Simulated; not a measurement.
Band-structure calculation of LiNbO2

The run: band-structure calculation of LiNbO2 (P6₃/mmc, 8 atoms in the cell). Method and program: DFT PBE, scalar-relativistic, plane waves, PAW, no spin polarisation.

The structure comes from a database or a generator, so it may or may not be a known phase. Figures and captions count atoms from 1; the log counts them from 0 in places.

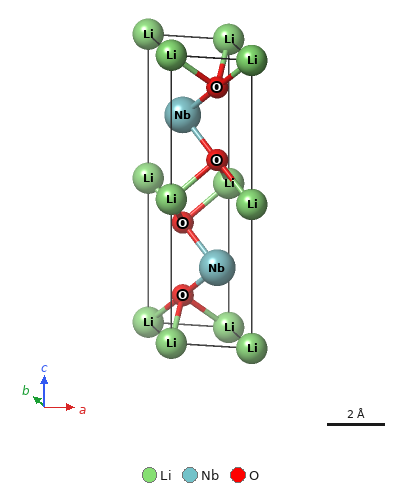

The input geometry (ball-and-stick view of the cell of the calculation, seen slightly off an axis).

### Results in brief

```json
{"quantity": "outcome", "value": "converged"}
{"quantity": "space group (tolerance 0.01 Å)", "value": "P6₃/mmc (194)"}
{"quantity": "electrons treated", "value": "56"}
{"quantity": "free energy", "value": "−11792.9328 eV"}
{"quantity": "Fermi energy", "value": "14.028 eV"}
{"quantity": "gap on the k-point mesh", "value": "1.63 eV"}
{"quantity": "gap on the band path", "value": "1.63 eV"}
{"quantity": "pressure", "value": "−0.01 GPa"}
{"quantity": "largest force (length of the vector)", "value": "under 0.001 eV/Å"}
{"quantity": "hardware", "value": "1 thread of Arm Neoverse V2, 24 GiB of memory available, shared host"}
{"quantity": "wall time", "value": "82 s"}
{"quantity": "peak memory", "value": "0.54 GiB"}
```

### Input
```yaml
crystal:
  lattice:
    - [2.9203236616, 0.0, 0.0]
    - [-1.4601618308, 2.5290744782, 0.0]
    - [0.0, 0.0, 10.5319508737]
  atoms:
    - { symbol: Li, position: [0.0, 0.0, 0.0] }
    - { symbol: Li, position: [0.0, 0.0, 0.5] }
    - { symbol: Nb, position: [0.3333333333, 0.6666666667, 0.75] }
    - { symbol: Nb, position: [0.6666666667, 0.3333333333, 0.25] }
    - { symbol: O, position: [0.3333333333, 0.6666666667, 0.1238083848] }
    - { symbol: O, position: [0.6666666667, 0.3333333333, 0.6238083848] }
    - { symbol: O, position: [0.3333333333, 0.6666666667, 0.3761916152] }
    - { symbol: O, position: [0.6666666667, 0.3333333333, 0.8761916152] }
basis:
  ecutwfc: 420
kpoints:
  mp_grid: { grid: [12, 12, 4] }
  band_path:
    path:
      - [[0.0, 0.0, 0.0], [0.5, 0.0, 0.0], [0.33333333, 0.33333333, 0.0], [0.0, 0.0, 0.0], [0.0, 0.0, 0.5], [0.5, 0.0, 0.5], [0.33333333, 0.33333333, 0.5], [0.0, 0.0, 0.5]]
      - [[0.5, 0.0, 0.5], [0.5, 0.0, 0.0]]
      - [[0.33333333, 0.33333333, 0.5], [0.33333333, 0.33333333, 0.0]]
    npoints: 14
hamiltonian:
  xc: pbe
scf:
  occupations: { method: gaussian, width: 0.02 }
  n_extra_bands: 20
output:
  forces: true
  stress: true
  eigenvalues: true
  populations: true
  dos: { projected: true, de: 0.02, nscf_kmesh: { grid: [18, 18, 6] } }
  bader: true
```

Launched with:
```bash
dft run input.yaml --threads 1 --pin off --max-ram 2560MiB --backend cpu --events-out ev --progress --plain --runs-dir out
```

### What the program printed
```
scf.n_extra_bands = 20 over 28 filled bands (N_el = 56.0): the run solves 48 bands
Engine: dft, aarch64-unknown-linux-gnu
Pseudopotentials: kind: paw
Pseudopotential: Li, paw, valence charge 3, recommended cutoff 420 eV (normal), Li.paw
Pseudopotential: Nb, paw, valence charge 13, recommended cutoff 420 eV (normal), Nb.paw
Pseudopotential: O, paw, valence charge 6, recommended cutoff 420 eV (normal), O.paw
Functional definition: PBE
  parameter kappa = 0.804
  parameter beta = 0.06672455060314922
  exchange = pbe_x(kappa = kappa, mu = beta*pi^2/3)
  correlation = pbe_c(beta = beta)
Crystal: 8 atoms, lattice volume = 77.786 Å³
Basis set: ecut = 420 eV, 1523 PW (Γ), exchange–correlation on 40×40×144 points (8 copies of the dense FFT grid, shifted against one another)
Bands: 48, of which v1, the nominal top of the filled ones, is band 28 counted from 1 (27 counted from 0)
Symmetry: 24 space group operations
Space group: P63/mmc (ITA 194), of the structure as read, at distance tolerance 4.3e-5 Å
k-points: 57 of 576
Non-local potential: Li, projectors of the file, l = 0: 3, l = 1: 2, l = 2: 1
Non-local potential: Nb, projectors of the file, l = 0: 3, l = 1: 2, l = 2: 2, l = 3: 1
Non-local potential: O, projectors of the file, l = 0: 2, l = 1: 2, l = 2: 1
PAW form: soft (Blöchl's): semilocal exchange-correlation on the pseudo side does not see the compensation charge
PAW one-centre angular grid: Li, 110 points (default); XC on 64 Gauss nodes
PAW one-centre angular grid: Nb, 590 points (default); XC on 64 Gauss nodes
PAW one-centre angular grid: O, 110 points (default); XC on 64 Gauss nodes
Initial density: superposition of atomic densities (neutral atoms: chi_scale 0, normalization atom), corrected by the library's trained network
Initial wavefunctions: pseudopotential atomic-orbital guess
Functional: x = pbe(κ = 0.804, μ = 0.2195149727645171), c = pbe(β = 0.06672455060314922)
SCF iter   1: F=—  HF=-11792.932172 eV  |F-HF|=—  |Δ(HF+E_count)|=         —  Δρ=8.90e-3  dr2=3.32e-2  ethr=1.77e-3  ⟨swp⟩=5.9  Hψ=12360  notcnv=0  defer=129
preconditioner: auto → Resta (q_TF=auto, 2.583 Å⁻¹)  ε∞=3.5  [insulator: Δε(μ)=1.664 eV  Ē_g=15.983 eV  σ=0.020 eV  W_gap=1.00  n_scr=26 (ndim 8)  ℏωp=25.3 eV  f_vac=0.000  D(μ)=0.00/eV (n_scr^D=0)  ε∞_Penn≈3.5]
SCF iter   2: F=—  HF=-11792.931541 eV  |F-HF|=—  |Δ(HF+E_count)|=   6.31e-4  Δρ=4.35e-3  dr2=8.10e-3  ethr=5.94e-5  ⟨swp⟩=2.0  Hψ=3621  notcnv=0  defer=713
SCF iter   3: F=—  HF=-11792.932924 eV  |F-HF|=—  |Δ(HF+E_count)|=   1.38e-3  Δρ=5.15e-4  dr2=1.69e-4  ethr=1.45e-5  ⟨swp⟩=2.9  Hψ=3996  notcnv=0  defer=713
SCF iter   4: F=—  HF=-11792.932995 eV  |F-HF|=—  |Δ(HF+E_count)|=   7.04e-5  Δρ=8.68e-5  dr2=3.79e-6  ethr=3.01e-7  ⟨swp⟩=2.0  Hψ=2797  notcnv=0  defer=713
SCF iter   5: F=—  HF=-11792.932811 eV  |F-HF|=—  |Δ(HF+E_count)|=   1.84e-4  Δρ=1.64e-5  dr2=1.23e-7  ethr=6.77e-9  ⟨swp⟩=2.0  Hψ=3499  notcnv=0  defer=713
SCF iter   6: F=-11792.932811 eV  HF=-11792.932811 eV  |F-HF|=6.84e-10  |Δ(HF+E_count)|=   9.98e-8  Δρ=2.41e-6  dr2=4.00e-9  ethr=1.79e-10  ⟨swp⟩=10.1  Hψ=12626  notcnv=0
SCF 1 converged in 6 iterations: F = -11792.932811 eV  dr2 = 4.00e-9
  greatest PAW one-centre occupation: 1.000 electrons in one spin orbital (limit 2), on the Li atom at site 0 (counted from 0), in its partial waves of l = 0
NSCF: frozen V_eff on 129 k-points
NSCF: frozen V_eff on 148 k-points
SCF converged after 6 iterations
Free energy (F): -11792.932811 eV
Harris-Foulkes:  -11792.932811 eV  (|F-HF|=6.84e-10)
Internal energy: -11792.932811 eV  (E = F + TS)
E sigma→0 (E₀):  -11792.932811 eV
Fermi energy:    14.027811 eV
--- Per-component energies (eV) ---
  E_band       = -342.988686
  E_kinetic    = 1540.786815
  E_local      = -3293.553416  (includes V_loc(G=0)·N_el)
  E_nonlocal   = 360.889762
  E_hartree    = 1133.200887
  E_xc         = -672.177710
  E_vxc        = -836.320472  (∫ρ·V_xc dr)
  E_paw        = -6819.727707  (= ΣΔE_a)
  E_vpaw       = -381.201893  (= ΣTr[D̂ρ^β])
  E_aug_tail   = 0.009831  (compensation charges beyond the density's cutoff)
  E_ewald      = -4042.361273
  E_smearing   = -0.000000  (= −TS)
  E_closure    = 0.000000  (closes the sum)
  Σ components = -11792.932811   (vs F -11792.932811, Δ=0.00e0)
--- Forces (eV/Å), atoms counted from 1 ---
  atom   1  Li     0.00000000     0.00000000     0.00000000
  atom   2  Li     0.00000000     0.00000000    -0.00000000
  atom   3  Nb     0.00000000    -0.00000000     0.00000000
  atom   4  Nb     0.00000000     0.00000000     0.00000000
  atom   5  O     -0.00000000     0.00000000     0.00003394
  atom   6  O      0.00000000    -0.00000000     0.00003394
  atom   7  O     -0.00000000     0.00000000    -0.00003394
  atom   8  O     -0.00000000    -0.00000000    -0.00003394
  max |Σ_I F_I| component: 5.55e-17 eV/Å
--- Stress (GPa, compression-positive) ---
       -0.006317       0.000000       0.000000
        0.000000      -0.006317       0.000000
        0.000000       0.000000      -0.007417
  P = ⅓ Tr σ = -0.0067 GPa (-0.067 kbar)
--- Band table (eV; the first three rows and the last of 57) ---
  k-point 0: bands = ["-42.6096", "-42.6095", "-32.7027", "-32.7024", "-18.9764", "-18.9755", "-18.0822", "-18.0822", "-18.0822", "-18.0822", "-7.1461", "-6.9713", "-5.9934", "-5.7710", "5.3043", "6.2032", "8.0364", "8.1708", "8.1708", "8.2082", "8.2082", "8.8636", "8.8636", "8.9410", "8.9410", "9.5798", "12.7867", "13.2117", "14.8441", "14.8441", "14.9218", "14.9218", "16.1388", "16.1487", "16.1487", "16.1959", "16.2357", "16.2357", "19.5216", "19.8324", "22.2074", "25.5316", "26.7332", "27.2350", "27.2350", "28.5681", "28.5681", "29.9359"]
  k-point 1: bands = ["-42.6096", "-42.6095", "-32.7026", "-32.7024", "-18.9762", "-18.9756", "-18.0822", "-18.0822", "-18.0821", "-18.0821", "-7.1241", "-7.0014", "-5.9564", "-5.8001", "5.4002", "6.0104", "8.1759", "8.1759", "8.2023", "8.2023", "8.3073", "8.8757", "8.8757", "8.9302", "8.9302", "9.3683", "12.8744", "13.1692", "14.8555", "14.8555", "14.9105", "14.9105", "16.1443", "16.1613", "16.1613", "16.1849", "16.2229", "16.2229", "19.5411", "19.7480", "22.5620", "24.6245", "27.3753", "27.3753", "27.6487", "28.2783", "28.2783", "29.6184"]
  k-point 2: bands = ["-42.6096", "-42.6096", "-32.7025", "-32.7025", "-18.9759", "-18.9759", "-18.0822", "-18.0822", "-18.0822", "-18.0822", "-7.0666", "-7.0666", "-5.8745", "-5.8745", "5.6641", "5.6641", "8.1886", "8.1886", "8.1886", "8.1886", "8.8602", "8.8602", "8.9031", "8.9031", "8.9031", "8.9031", "13.0430", "13.0430", "14.8830", "14.8830", "14.8830", "14.8830", "16.1618", "16.1618", "16.1918", "16.1918", "16.1918", "16.1918", "19.6153", "19.6153", "23.4538", "23.4538", "27.7646", "27.7646", "27.7646", "27.7646", "28.8083", "28.8083"]
  k-point 56: bands = ["-42.4056", "-42.4056", "-32.6750", "-32.6750", "-19.1086", "-19.1086", "-18.8833", "-18.8833", "-18.5661", "-18.5661", "-6.2383", "-6.2383", "-5.7893", "-5.7893", "5.7304", "5.7304", "6.8158", "6.8158", "7.0786", "7.0786", "7.5388", "7.5388", "8.4459", "8.4459", "8.4517", "8.4517", "12.6366", "12.6366", "15.2950", "15.2950", "17.1323", "17.1323", "17.2934", "17.2934", "17.3532", "17.3532", "21.8529", "21.8529", "22.5645", "22.5645", "24.2639", "24.2639", "25.6032", "25.6032", "25.7586", "25.7586", "26.2538", "26.2538"]
--- Löwdin populations: 8 sites ---
  site symbol       q [e]
     0     Li      2.2618
     1     Li      2.2618
     2     Nb     12.1261
     3     Nb     12.1261
     4      O      6.7301
     5      O      6.7301
     6      O      6.7301
     7      O      6.7301
  spilling = 0.005420 (of n_electrons = 56.000000)
--- Bader charges: 8 sites ---
  site symbol  charge [e]  shift [e]
     0     Li      0.8974     0.0007
     1     Li      0.8974     0.0007
     2     Nb      1.7152     0.0003
     3     Nb      1.7151     0.0003
     4      O     -1.3063     0.0002
     5      O     -1.3063     0.0002
     6      O     -1.3063     0.0002
     7      O     -1.3063     0.0002
  estimated error of the sums over rays = 6.3e-4 e
```

### File bader_charges.tsv
```
# site	symbol	x_ang	y_ang	z_ang	partial_charge_e	electrons	volume_ang3	relative_density_drop	shared_charge_e	partial_wave_shift_e
# quadrature_error_electrons = 6.3e-4
0	Li	0.0000	0.0000	0.0000	0.89741	2.10259	3.02	-	0.89741	0.00072
1	Li	0.0000	0.0000	5.2660	0.89741	2.10259	3.02	-	0.89741	0.00072
2	Nb	0.0000	1.6860	7.8990	1.71517	39.28483	11.49	-	1.71517	0.00026
3	Nb	1.4602	0.8430	2.6330	1.71514	39.28486	11.49	-	1.71514	0.00026
4	O	0.0000	1.6860	1.3039	-1.30630	9.30630	12.19	-	-1.30630	0.00023
5	O	1.4602	0.8430	6.5699	-1.30630	9.30630	12.19	-	-1.30630	0.00023
6	O	0.0000	1.6860	3.9620	-1.30627	9.30627	12.19	-	-1.30627	0.00023
7	O	1.4602	0.8430	9.2280	-1.30626	9.30626	12.19	-	-1.30626	0.00023
```

### File populations.tsv
```
# site	symbol	l	j	q
# orbitals = lowdin
# n_electrons = 56.000000
# spilling = 0.005420
0	Li	0_1S	-	1.949976
0	Li	0_2S	-	0.311865
1	Li	0_1S	-	1.949976
1	Li	0_2S	-	0.311865
2	Nb	0_4S	-	1.903351
2	Nb	0_5S	-	0.442807
2	Nb	1_4P	-	5.982018
2	Nb	2_4D	-	3.797928
3	Nb	0_4S	-	1.903351
3	Nb	0_5S	-	0.442807
3	Nb	1_4P	-	5.982018
3	Nb	2_4D	-	3.797928
4	O	0_2S	-	1.732966
4	O	1_2P	-	4.997184
5	O	0_2S	-	1.732966
5	O	1_2P	-	4.997184
6	O	0_2S	-	1.732966
6	O	1_2P	-	4.997184
7	O	0_2S	-	1.732966
7	O	1_2P	-	4.997184
```

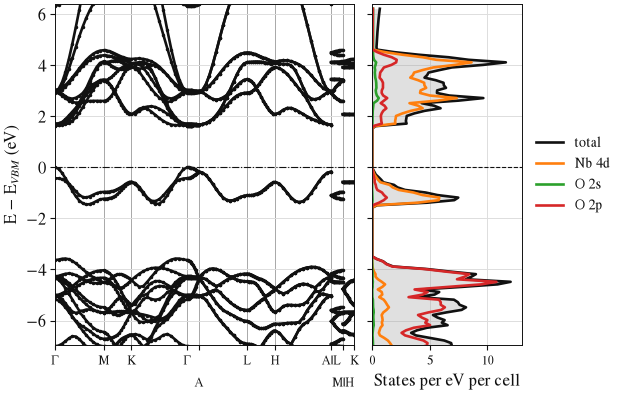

Band structure along Γ–M–K–Γ–A–L–H–A|L–M|H–K and density of states (projected on Löwdin-orthogonalised atomic shells), with energies from the valence-band top. There is a gap of 1.63 eV on this path, direct, at Γ.

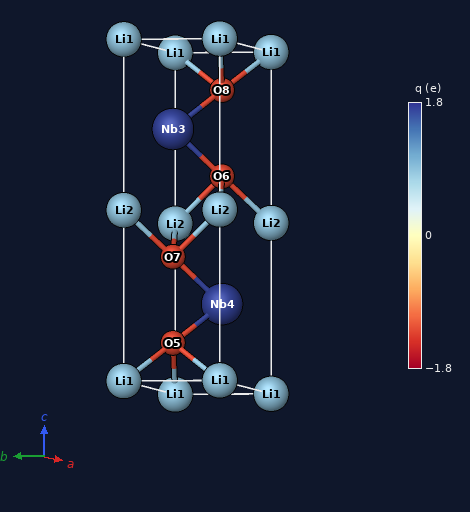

Bader charges, as the colour of each atom (ball-and-stick view of the cell of the calculation, seen at an oblique angle; atoms are numbered from 1 in the order of the input). By element: Li +0.90, Nb +1.72 and O −1.31 e.
